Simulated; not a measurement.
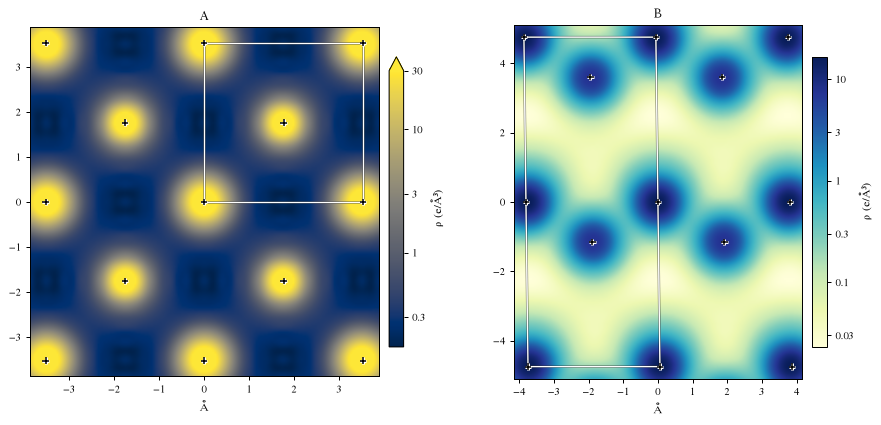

The valence pseudo-density of 2 systems, each on a plane through atoms (crosses mark nuclei in the plane).

The calculation used an electronic-structure code, DFT PBEsol, scalar-relativistic, plane waves, PAW.

System 1: Ni$_{3}$Ge, the (001) plane of the calculation cell. Space group Pm-3m; a cell that goes back to a database of computed crystals (as listed there, or changed since), not necessarily the ambient phase; computed without spin polarisation.

System 2: SnO, the (010) plane of the calculation cell. Space group C2/m; a structure from a database of computed crystals, not necessarily the ambient phase; changed on purpose from its base cell (strain +0.0175 x Voigt [0, 0, 0, 1, 0, 0], atoms carried along).

```cif
data_structure
_symmetry_space_group_name_H-M 'P 1'
_symmetry_Int_Tables_number 1
_cell_length_a 3.8058
_cell_length_b 3.8058
_cell_length_c 9.5031
_cell_angle_alpha 89.291
_cell_angle_beta 90.709
_cell_angle_gamma 90.002
_cell_volume 137.62
loop_
_atom_site_label
_atom_site_type_symbol
_atom_site_fract_x
_atom_site_fract_y
_atom_site_fract_z
_atom_site_occupancy
Sn1 Sn 0.75001 0.24999 0.87123 1
Sn2 Sn 0.24999 0.75001 0.12877 1
Sn3 Sn 0.74999 0.25001 0.37123 1
Sn4 Sn 0.25001 0.74999 0.62877 1
O1 O 0.25000 0.25000 0.25000 1
O2 O 0.75000 0.75000 0.75000 1
O3 O 0.25000 0.25000 0.75000 1
O4 O 0.75000 0.75000 0.25000 1
```

**Which map belongs to which system?**

Panel A is system 1, Ni$_{3}$Ge: the plane holds Ni and Ge. Ni–Ge (2.49 Å): ρ at the midpoint is about 0.36 e/Å³. Panel B is system 2, SnO: the plane holds Sn and O. Sn–O (2.24 Å): ρ is about 0.46 e/Å³ halfway.

Time and hardware: of two timed runs behind this (PBEsol single point; inputs of 8 to 12 atoms), the shorter took 65 s of wall time and the longer 1.7 min, on 2 threads of Intel Xeon at 2.5 GHz (Skylake/Cascade Lake). Launch command: `dft run input.yaml --threads 2 --pin off --max-ram 5120MiB --backend cpu --events-out ev --progress --plain --runs-dir out`. The hosts were shared, so the times are rough. The program was a development build.
